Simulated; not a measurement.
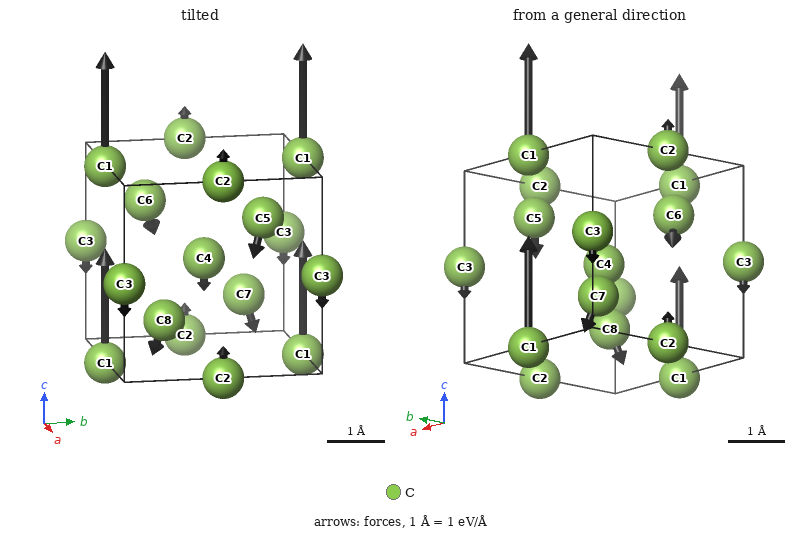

Figure: spheres-only view slightly off an axis and from a general direction. Lines trace the edges of the simulation cell. The arrows are the computed forces on the atoms.

System: C. Method: DFT r2SCAN, scalar-relativistic, plane waves, PAW; a basis cut at 500 eV, a 6×6×6 mesh of k-points, Gaussian smearing of 0.05 eV, no spin polarisation.

Do the forces show a relaxed structure?

No. The atoms still feel forces of up to about 1.7 eV/Å, far above a usual threshold of 0.01 to 0.03 eV/Å.

Which atom is pushed hardest?

C1, about 1.7 eV/Å.

It derives from a structure as deposited in the Crystallography Open Database. The cell was then strained or its atoms displaced on purpose. It was the input of a calculation with the program.

Timing: the r2SCAN single point behind this (8 atoms in its input) took 7.2 s on one thread of Intel Xeon 6975P-C (Granite Rapids), with a peak memory of 0.44 GiB. The host was shared with other jobs. The program was a development build.
